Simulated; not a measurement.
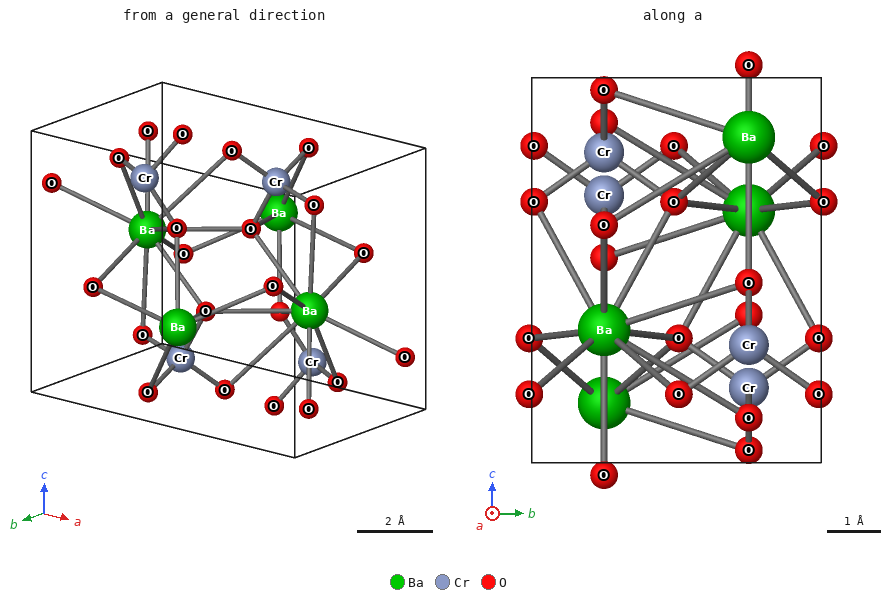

This ball-and-stick model is shown from a general direction and along the a axis. The outline marks the conventional unit cell.

Cell: a = 9.153 Å, b = 5.537 Å, c = 7.364 Å, α = 90.00°, β = 90.00°, γ = 90.00°.

Formula?

BaCrO4. The cell holds 4 Ba, 4 Cr, 16 O, counting shared atoms by their share.

What is the coordination of O?

Three Ba and one Cr (about 2.7 to 3.3 Å to Ba, 1.6 Å to Cr).

To which atoms is each Cr bonded?

Each Cr has four O in a tetrahedral arrangement at about 1.6 Å.

In how many dimensions do the bonds extend?

With all bonds counted the structure is a three-dimensional framework. Leaving out the bonds to Ba, what remains is separate CrO4 groups.

The structure comes from a structure listed in the Materials Project. Earlier steps of the study may have refined or changed the cell and positions. It went into a calculation with the program.

Time and hardware: the run behind this (24 atoms in its input) needed 57 s on one thread of Intel Xeon 6975P-C (Granite Rapids). The host was shared with other jobs. The program was a development build.
